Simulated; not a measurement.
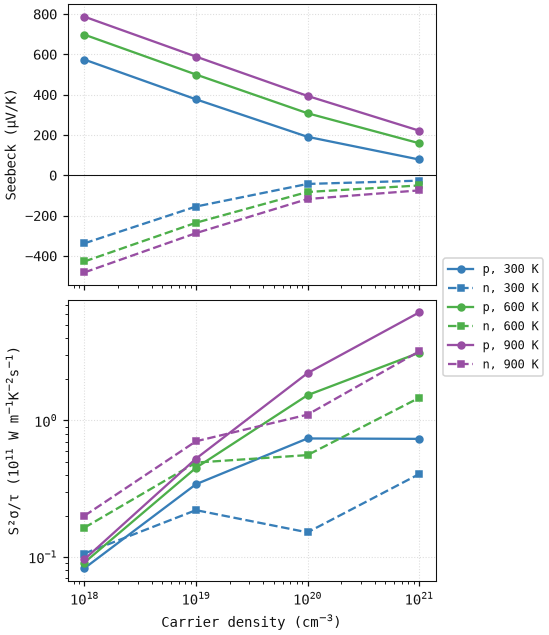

Seebeck coefficient and power factor over the relaxation time against doping (rigid bands, constant relaxation time, mean of three directions).

Structure: AlN, space group P6_3mc, 4 atoms in the cell; a = 3.13 Å, b = 3.13 Å, c = 5.02 Å, α = 90.00°, β = 90.00°, γ = 120.00°.

Computed with an electronic-structure code: DFT PBE, scalar-relativistic, plane waves, PAW, no spin polarisation, 12×12×6 k mesh, 420 eV cutoff, Gaussian smearing of 0.02 eV.

Question: What are the Seebeck coefficients at 300 K and 10¹⁹ cm⁻³, and what do they say about the bands?

Answer: At 300 K and 10¹⁹ cm⁻³ the Seebeck coefficient is 377 μV/K for holes and −155 μV/K for electrons; the larger size for holes shows the larger density-of-states mass of the valence band.

Question: Which case has the largest power factor over τ?

Answer: The largest power factor over τ is for p type at 10²¹ cm⁻³ and 900 K, about 6.2 × 10¹¹ W m⁻¹ K⁻² s⁻¹.

The bands are interpolated from a finite k mesh, so the values are approximate.

Timing: the PBE single point behind this (4 atoms in its input) took 3.6 min on one thread of Intel Xeon Platinum 8259CL (Skylake/Cascade Lake), with a peak memory of 0.86 GiB. The host was shared with other jobs. The program was a development build.
